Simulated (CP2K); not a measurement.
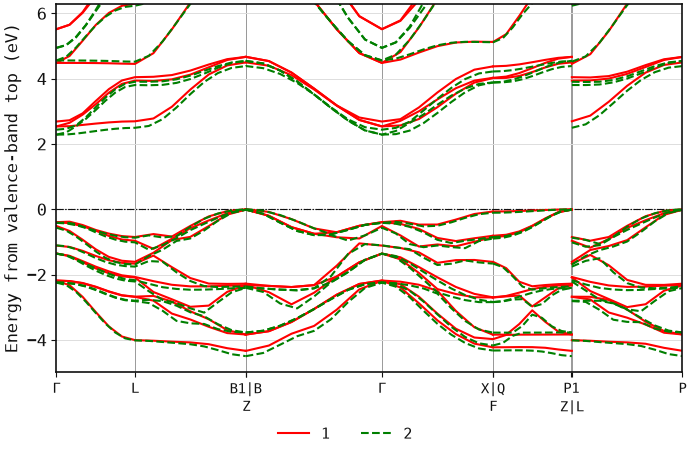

Band structures of BaTiO₃, space group R3m, 5 atoms in the primitive cell (a = 5.655 Å, c = 6.955 Å (hexagonal axes)), by two methods on the same cell. Each is counted from its own valence-band top.

Which curve is which? The methods: LDA, TB-mBJ.

Answer. 1 is TB-mBJ; 2 is LDA. TB-mBJ gives a gap of 2.54 eV along the path and LDA gives a gap of 2.29 eV along the path.

Settings. TB-mBJ: POTENTIAL_UZH Ba GTH-PBE-q10, Ti GTH-PBE-q12, O GTH-PBE-q6; TZVP-MOLOPT-PBE-GTH basis, no spin polarisation, no spin-orbit coupling, 7×7×7 k mesh, Fermi-Dirac smearing of 0.026 eV (CP2K 2026.2). LDA: POTENTIAL_UZH Ba GTH-PBE-q10, Ti GTH-PBE-q12, O GTH-PBE-q6; DZVP-MOLOPT-PBE-GTH basis, no spin polarisation, no spin-orbit coupling, 7×7×7 k mesh, Fermi-Dirac smearing of 0.05 eV (CP2K).

In reduced coordinates of the cell that was run, L is (0.5, 0, 0), B1 is (0.5, 0.497, −0.497), B is (0.503, 0.5, 0.497), Z is (0.5, 0.5, 0.5), X is (0.499, 0, −0.499), Q is (0.501, 0.499, 0), F is (0.5, 0.5, 0), P1 is (0.501, 0.501, 0.497) and P is (0.503, 0.499, 0.499). Bands are joined in order of energy. The potentials were made for another functional. The basis of atomic orbitals isn't converged, which shifts gaps and empty levels. LDA, GGA and most meta-GGA functionals understate gaps. TB-mBJ: this is a model potential without an energy functional, so only levels have meaning. TB-mBJ: with pseudopotentials the parameter c of TB-mBJ lacks the core density, which can leave the gap too small.

Wall time of the runs with 5 atoms in the input: LDA band structure, 25 s on 4 MPI ranks of Arm Neoverse V1; TB-mBJ band structure, 10 min on 4 MPI ranks of Intel Xeon Platinum 8488C (Sapphire Rapids). Launch command: `OMP_NUM_THREADS=1 mpirun -n 4 cp2k.psmp -i batio3_bands.inp -o batio3_bands.out`. Each time covers all that its run computed. The hosts were shared with other jobs.
